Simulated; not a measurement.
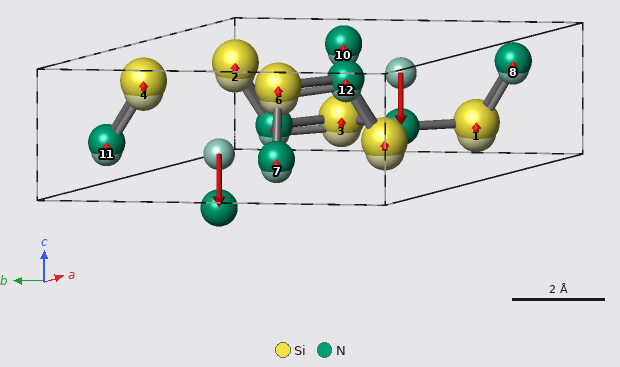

This is a relaxation of crystalline Si3N4 (set up in P6_3). The starting structure is drawn faded, the final one solid; red arrows show the displacements, at their true length.

A ball-and-stick model of the cell of the calculation, seen from a free direction.

These are results of DFT, PBE, plane-wave PAW, default files, scalar-relativistic, not measurements.

Input file:
```yaml
crystal:
  lattice:
    - [7.595, 0.0, 0.0]
    - [-3.7975, 6.5774629417, 0.0]
    - [0.0, 0.0, 2.9023]
  atoms:
    - { symbol: Si, position: [0.7687, 0.1744, 0.25] }
    - { symbol: Si, position: [0.5943, 0.7687, 0.75] }
    - { symbol: Si, position: [0.8256, 0.5943, 0.25] }
    - { symbol: Si, position: [0.2313, 0.8256, 0.75] }
    - { symbol: Si, position: [0.4057, 0.2313, 0.25] }
    - { symbol: Si, position: [0.1744, 0.4057, 0.75] }
    - { symbol: "N", position: [0.0297, 0.3295, 0.265] }
    - { symbol: "N", position: [0.7002, 0.0297, 0.765] }
    - { symbol: "N", position: [0.6705, 0.7002, 0.265] }
    - { symbol: "N", position: [0.9703, 0.6705, 0.765] }
    - { symbol: "N", position: [0.2998, 0.9703, 0.265] }
    - { symbol: "N", position: [0.3295, 0.2998, 0.765] }
    - { symbol: "N", position: [0.3333333333, 0.6666666667, 0.2344] }
    - { symbol: "N", position: [0.6666666667, 0.3333333333, 0.7344] }
kpoints:
  mp_grid: { grid: [4, 4, 10] }
scf:
  occupations: { method: fermi_dirac, width: 0.01 }
hamiltonian:
  xc: pbe
  pseudopotentials: { kind: paw }
output:
  forces: true
  stress: true
  populations: true
  efg:
    quadrupole_moments_barn: { "N": 0.02044 }
    contact_densities: true
relax:
  f_tol: 0.02
  max_steps: 60
```

Launched with:
```bash
dft run input.yaml --threads 4 --pin off --max-ram 8192MiB --backend cpu --events-out ev --progress --plain --runs-dir out
```

Q: Atoms of which element are displaced furthest, and by how much?

A: Nitrogen: up to 1.19 Å, against 0.22 Å for silicon.

Q: Describe the change and its energy.

A: The largest moves, 1.19 Å, are those of N13 and N14. N13 goes along −c. Largest moves by element: N 1.19 Å, Si 0.22 Å. The cell stays as it was. Near-neighbour distances that change, for instance: Si1–N14 2.287 → 3.378 Å, Si1–N14 (another image) 2.229 → 1.728 Å, Si1–N8 1.772 → 1.734 Å, Si1–N8 (another image) 1.699 → 1.734 Å. New near contacts form: Si1–N14 (2.23 → 1.73 Å), Si2–N13 (2.23 → 1.73 Å), Si3–N14 (2.23 → 1.73 Å), Si4–N13 (2.23 → 1.73 Å). Bond angles that change, for instance: Si4–N11–Si5 125.4° → 123.1°, Si4–N11–Si5 120.9° → 123.1°. The space group (tolerance 0.01 Å) goes from P6_3 (No. 173) to P6_3/m (No. 176). Over 9 accepted moves (10 points after the start) the energy falls by 9.976 eV per cell of the calculation. Largest force component: 2.2 eV/Å at the start, 0.012 eV/Å at the end. 1 step only repeated the SCF at the same geometry.

The run behind this (14 atoms in its input) took 72 s on 4 threads of Arm Neoverse N1, with a peak memory of 0.56 GiB. The host was shared with other jobs. The program was a development build.
